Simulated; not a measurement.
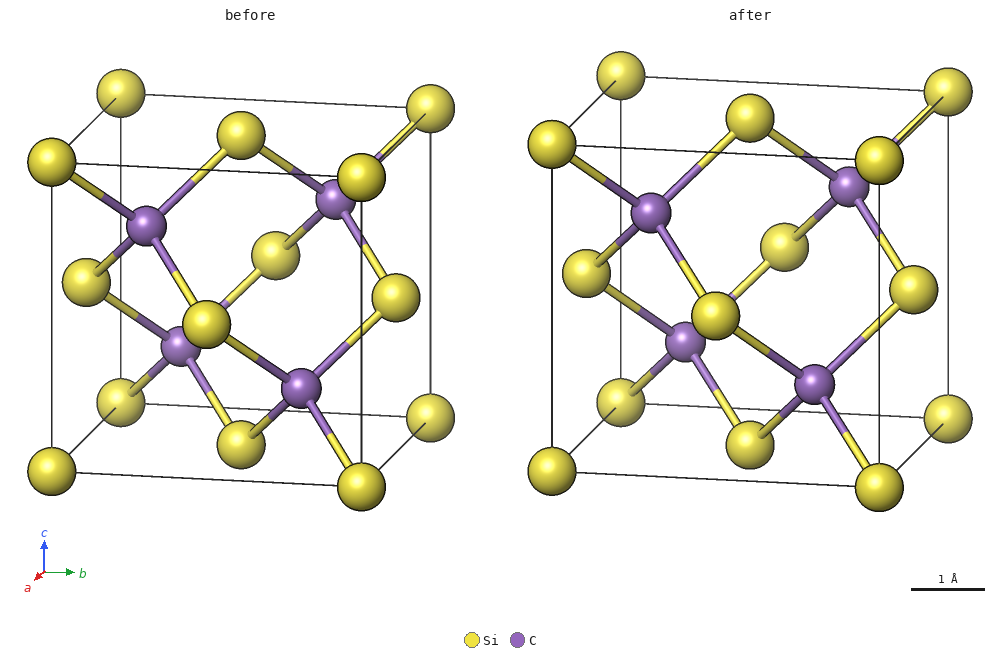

Left: a symmetric starting cell of SiC. Right: the same structure after one change, at the same scale. A ball-and-stick model of the conventional cell (4 times the calculation's cell), seen slightly off an axis. Lengths and directions refer to the drawn axes.

Computed with DFT PBE, scalar-relativistic, plane waves, PAW. (plane-wave cutoff 420 eV; k-point mesh 12 × 12 × 12; occupations gaussian; smearing width 0.02 eV; no spin polarisation)

> What was changed?

The cell is strained by −0.3 % along a and +5.7 % across it (volume +11.4 %), the atoms keeping their fractional coordinates. No relaxation follows. The starting cell wasn't computed here and needn't be at equilibrium, so the pressure needn't be due to the change alone.

> And its effect?

Some distances before and after: C–Si 1.883 → 1.953 Å. The space group (tolerance 0.01 Å) goes from F-43m (No. 216) to I-4m2 (No. 119). The pressure is −15.6 GPa (not all of it need come from the change, since the unchanged cell can be under pressure at this level too). The principal stresses (compression positive) are −6.9 GPa along a and −20.0 GPa across it. All forces vanish by symmetry.

Cost: the PBE single point behind this (2 atoms in its input) took 7.2 s of wall time on one thread (processor not recorded). Launch command: `dft run input.yaml --threads 1 --pin off --max-ram 1331MiB --backend cpu --events-out ev --progress --plain --runs-dir out`. The program was a development build.
